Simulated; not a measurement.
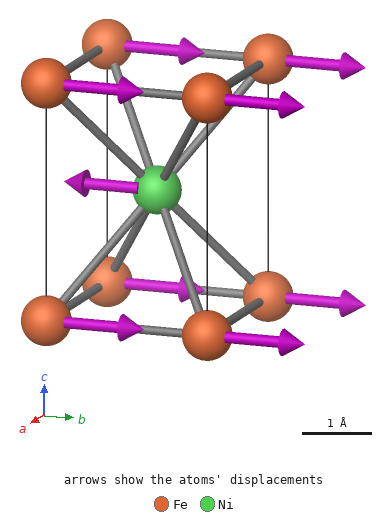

The lowest optical mode of solid FeNi, space group P4/mmm (No. 123), at the zone centre. The purple arrows give the relative displacements of the atoms. The picture is a ball-and-stick view of the cell of the calculation, seen slightly off an axis.

Theory: DFT PBE, scalar-relativistic, plane waves, PAW. Set-up: plane-wave cutoff 420 eV; k-point mesh 22 × 22 × 16; occupations gaussian; smearing width 0.2 eV; collinear spin.

The frequencies depend somewhat on the k-mesh and the smearing.

**Is this crystal at a minimum with respect to the drawn distortion?**

Yes: this softest mode has a real frequency, and so have all others here. That speaks for this wave vector alone: the rest of the zone isn't judged here. This is the E_u mode (doubly degenerate; one member of the set is drawn) at 25.1 meV, the lowest optical level, infrared-active by symmetry. The Fe sublattice moves against the Ni sublattice, along b; the kinetic energy is shared as Fe 51 %, Ni 49 %. In this calculation the crystal has no gap, so free carriers would screen its infrared response.

Time and hardware: the PBE phonon run behind this needed 16 min of wall time on one thread of Intel Xeon at 2.7 GHz, with a peak memory of 2.2 GiB. The command was `dft run input.yaml --threads 1 --pin off --max-ram 2560MiB --backend cpu --events-out ev --progress --plain --runs-dir out`. The host was shared, and the program was a development build.
